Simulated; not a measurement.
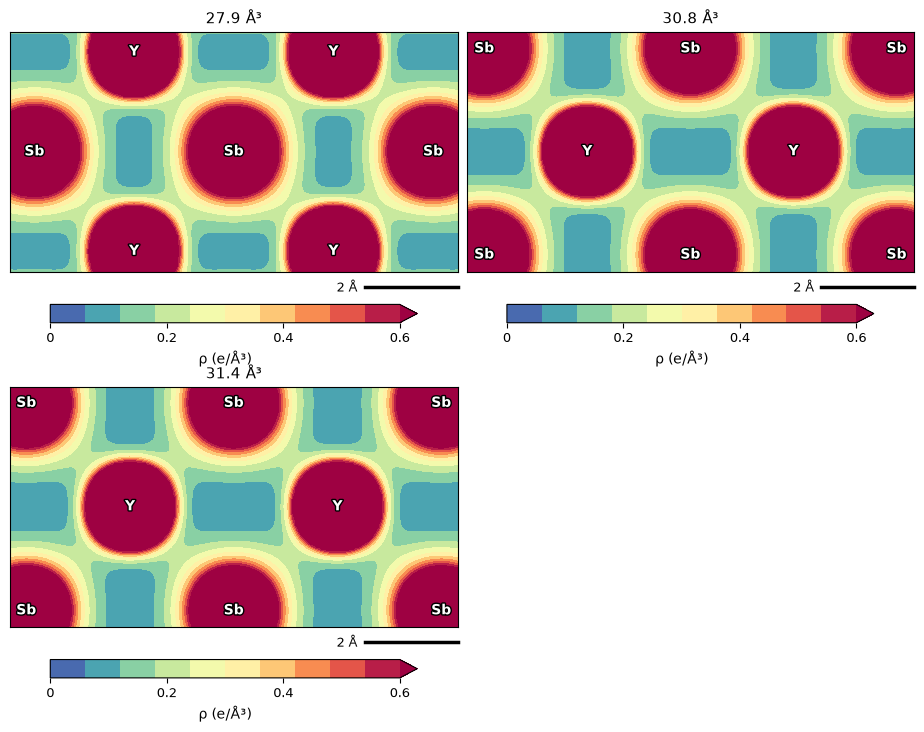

YSb. The valence charge density (pseudo) of cells scaled evenly to different volumes (given per atom above each panel), on the (110) plane of each (indices in the axes of the cell below), at one length scale and on one colour scale.

The calculation used Kohn-Sham DFT of a periodic cell, HSE03, built-in PAW.

In a PAW calculation such maps are meaningful between the atoms, not at the nuclei.

The largest cell:

```
Sb Y
1.0
     0.00000    3.15570    3.15570
     3.15570    0.00000    3.15570
     3.15570    3.15570    0.00000
Sb Y
1 1
Direct
  0.00000 0.00000 0.00000
  0.50000 0.50000 0.50000
```

| volume (Å³/atom) | Y–Sb contact in the plane (Å) | ρ at its midpoint (e/Å³) | pressure (GPa) | 
| --- | --- | --- | --- |
| 27.87 | 3.032 | 0.243 | 4.6 | 
| 29.05 | 3.074 | ? | ? | 
| 30.83 | 3.136 | 0.213 | −2.3 | 
| 31.43 | 3.156 | 0.208 | −3.3 | 

> What values belong in the row with question marks?

Over the known rows ln ρ falls by 1.26 per Å of Y–Sb distance (a least-squares line), which gives 0.230 e/Å³ at 3.074 Å; the calculation gives 0.230 e/Å³. For the pressure, a straight line in volume between the neighbouring rows gives 1.8 GPa; the calculation gives 1.4, lower because pressure rises ever faster on compression.

Time and hardware: 4 timed runs behind this (HSE03 single point; inputs of 2 atoms) took 12 to 14 s of wall time each, on one thread of AMD EPYC 9R45 (Zen 5). Launch command: `dft run input.yaml --threads 1 --pin off --max-ram 2560MiB --backend cpu --events-out ev --progress --plain --runs-dir out`. The hosts were shared with other jobs. The program was a development build.
